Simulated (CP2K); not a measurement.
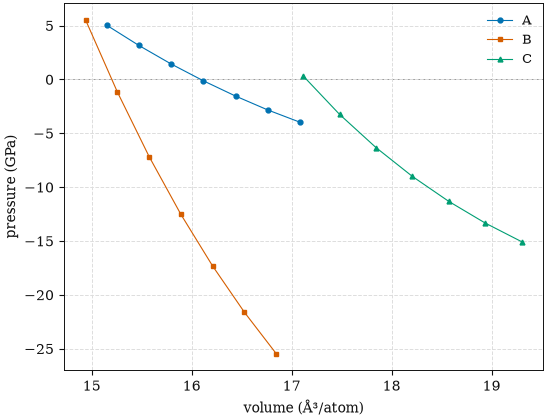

The plot gives the computed pressure against volume, with one curve for each element, for Al, Au and Mo (all in space group Im-3m (No. 229)). The labels are replaced by letters.

Computed with CP2K 2026.2: DFT in Gaussian orbitals with a plane-wave density, no spin polarisation; energies at scaled volumes of the given cell, shape and fractions fixed, counted from the fit's minimum, third-order Birch-Murnaghan fit. Level: LDA.

| setting | value |
| --- | --- |
| occupations | Fermi–Dirac |
| potentials | GTH PADE with UZH TZVP basis |

Question: Which letter stands for which compound?

Answer: A: Al; B: Mo; C: Au.

Caveats: the fit and the printed pressures may not fully agree, or the minimum may lie near the end of the range (Au); spin-orbit coupling left out, heavy elements (Au).

Time and hardware: 3 timed runs behind this (LDA equation of state) needed 5.7 to 18 min of wall time each, on one thread of various Arm Neoverse and Intel Xeon processors. The hosts were shared with other jobs.
